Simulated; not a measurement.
# Calculations on Si

### Relaxation

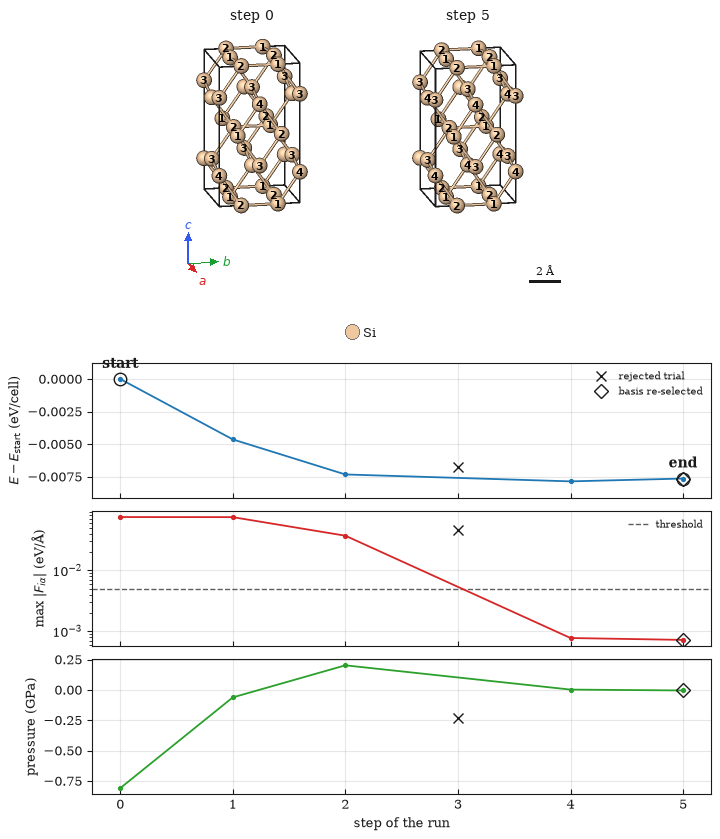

First and last geometry of a relaxation of a crystal of Si (set up in Fmmm), with the history of the run. A ball-and-stick model of the conventional cell (4 times the calculation's cell), seen slightly off an axis. Lengths and directions refer to the drawn axes.

All numbers below come from DFT LDA, scalar-relativistic, plane waves, PAW.

The input:
```yaml
crystal:
  lattice:
    - [0.0, 2.65989848, 4.6432435421]
    - [2.4222677723, 0.0, 4.6432435421]
    - [2.4222677723, 2.65989848, 0.0]
  atoms:
    - { symbol: Si, position: [0.72739428, 0.27260572, 0.72739428] }
    - { symbol: Si, position: [0.27260572, 0.72739428, 0.27260572] }
    - { symbol: Si, position: [0.7797693, 0.7797693, 0.2202307] }
    - { symbol: Si, position: [0.2202307, 0.2202307, 0.7797693] }
basis:
  ecutwfc: 420
kpoints:
  mp_grid: { grid: [12, 12, 12] }
hamiltonian:
  xc: lda
scf:
  occupations: { method: gaussian, width: 0.1 }
output:
  forces: true
  stress: true
  eigenvalues: true
  write_density: true
  write_potential: true
  elf: true
  volumetric_format: npy
relax:
  adjacent_minimum: "off"
  f_tol: 0.005
  max_steps: 80
  cell: { stress_tol: 0.05 }
```

Command:
```bash
dft run input.yaml --threads 1 --pin off --max-ram 2560MiB --backend cpu --events-out ev --progress --plain --runs-dir out
```

> What do the curves and the structures tell?

It converged. The largest moves relative to the cell, 0.049 Å, are those of Si3 and Si4. Si4 goes along +c. Cell: a 4.845 → 4.864 Å (+0.4 %), b 5.320 → 5.295 Å (−0.5 %), c 9.286 → 9.177 Å (−1.2 %). Volume −1.2 %. Among the contacts that change: Si1–Si2 2.419 → 2.433 Å, Si3–Si4 2.485 → 2.473 Å, Si1–Si3 2.507 → 2.517 Å, Si1–Si2 (another image) 2.434 → 2.441 Å. Among the angles between lasting bonds that change: Si4–Si3–Si4 154.3° → 159.1°. The space group stays Fmmm (No. 69). Over 3 accepted moves (5 points after the start) the energy falls by 7.6 meV per cell of the calculation. Largest force component: 0.075 eV/Å at the start, 0.00072 eV/Å at the end. The pressure goes from −0.81 to 0.00 GPa. The line search rejected the trial step at point 3 of the run, counted from 0. The SCF was repeated once at an unchanged geometry on a basis and grid sized afresh for the cell, which shifted the energy by 0.2 meV per cell of the calculation at most. The run took 86 s on 1 thread of Intel(R) Xeon(R) Platinum 8259CL CPU @ 2.50GHz (Skylake/Cascade Lake) (shared host), peak memory 0.54 GiB.

### Scan

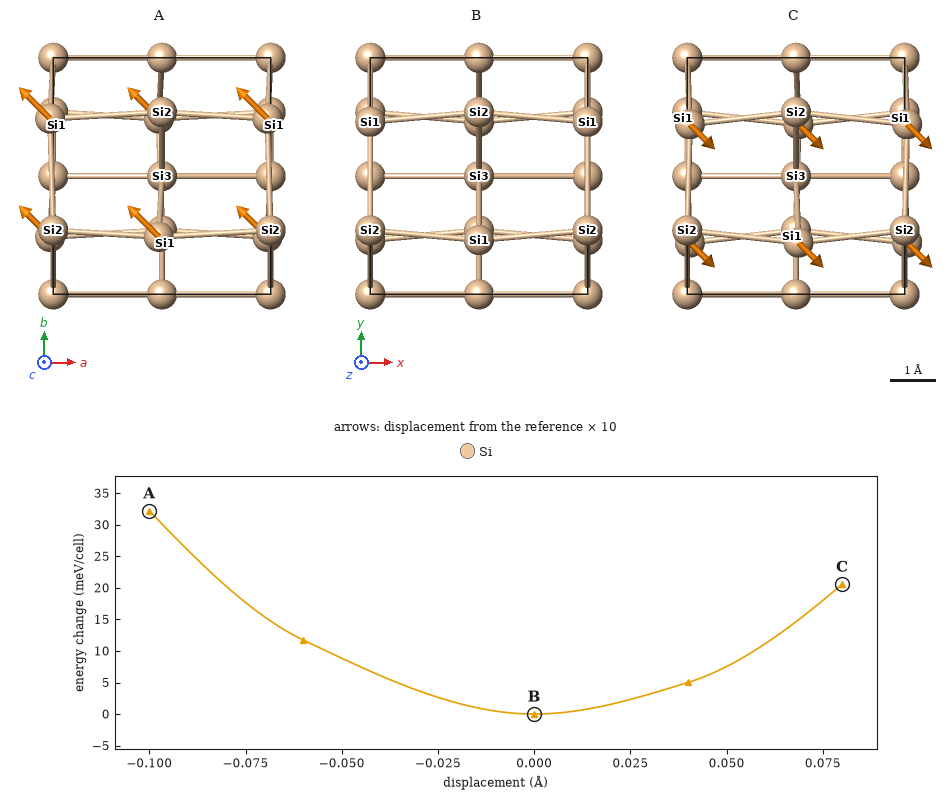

A scan of crystalline Si (Fmmm): a Si atom (one in each cell of 4 atoms) is moved along Cartesian [1 -1 0], all else fixed. The lettered frames are marked on the plot. Style: ball-and-stick. Shown: the conventional cell (4 times the calculation's cell), along the c axis. Orange arrows: displacements from the reference. Lengths and directions refer to the drawn axes.

Theory: DFT LDA, scalar-relativistic, plane waves, PAW. Set-up: plane-wave cutoff 420 eV; k-point mesh 14 × 14 × 14; occupations gaussian; smearing width 0.15 eV; no spin polarisation. Energies (free energies at the smearing named) are counted from the relaxed crystal.

**What does the scan show?**

Of the computed points the lowest is at the displacement 0.00 Å, 0.0 meV/cell. A fit over the points gives a curvature at zero of about 6.5 eV/Å². At the highest point the shortest interatomic distance is 2.37 Å, against 2.43 Å in the reference. The distortion takes the space group from Fmmm to Cm.

The computed points:

```
displacement (Å)  energy change (meV/cell)
           −0.10                      32.2
           −0.06                      11.7
            0.00                       0.0
            0.04                       5.0
            0.08                      20.6
```

### Scan

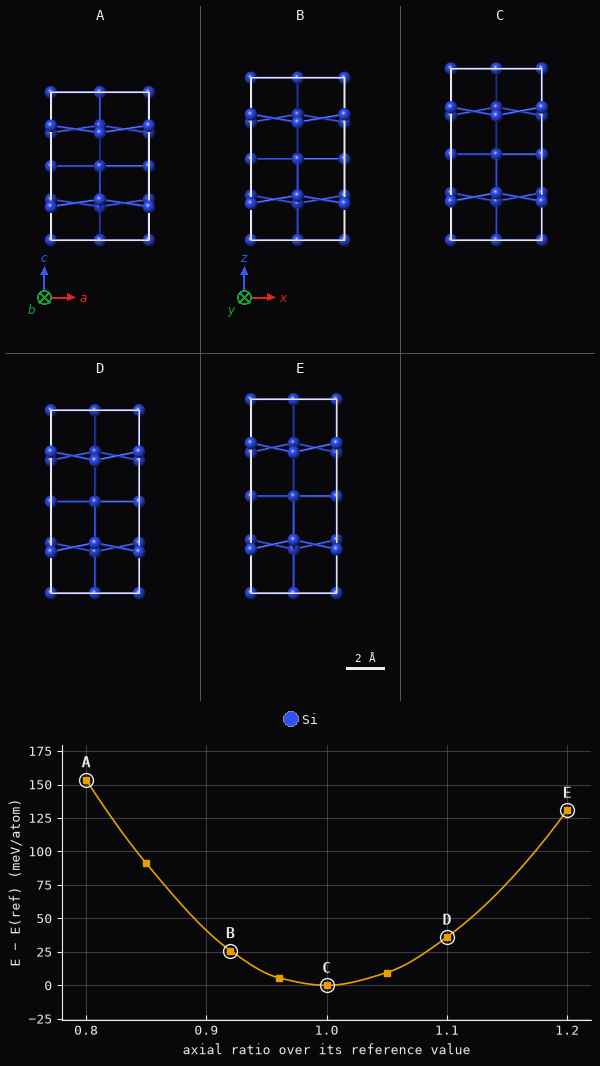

A scan of solid Si (Fmmm): the ratio of the cell's length along z to its lengths across, counted as 1 for the reference, is changed at fixed volume (a c/a path), with the atoms kept at their fractional coordinates. x, y and z are the Cartesian axes of the input. The lettered frames are marked on the plot. Style: ball-and-stick. Shown: the conventional cell (4 times the calculation's cell), along the b axis. Lengths and directions refer to the drawn axes.

All numbers below come from DFT LDA, scalar-relativistic, plane waves, PAW. (plane-wave cutoff 420 eV; k-point mesh 16 × 16 × 16; occupations gaussian; smearing width 0.15 eV; no spin polarisation). Energies (free energies at the smearing named) are counted from the relaxed crystal.

Question: Describe the profile.

Answer: Of the computed points the lowest is at the relative ratio 1.00, 0.0 meV/atom. At the ends of the scan the energy is 153.6 meV/atom (0.80) and 130.8 meV/atom (1.20). The distortion keeps the space group Fmmm. At the relative ratio 0.80 the cell of the drawing goes a 4.864 → 5.240 Å, b 5.295 → 5.704 Å, c 9.177 → 7.909 Å.
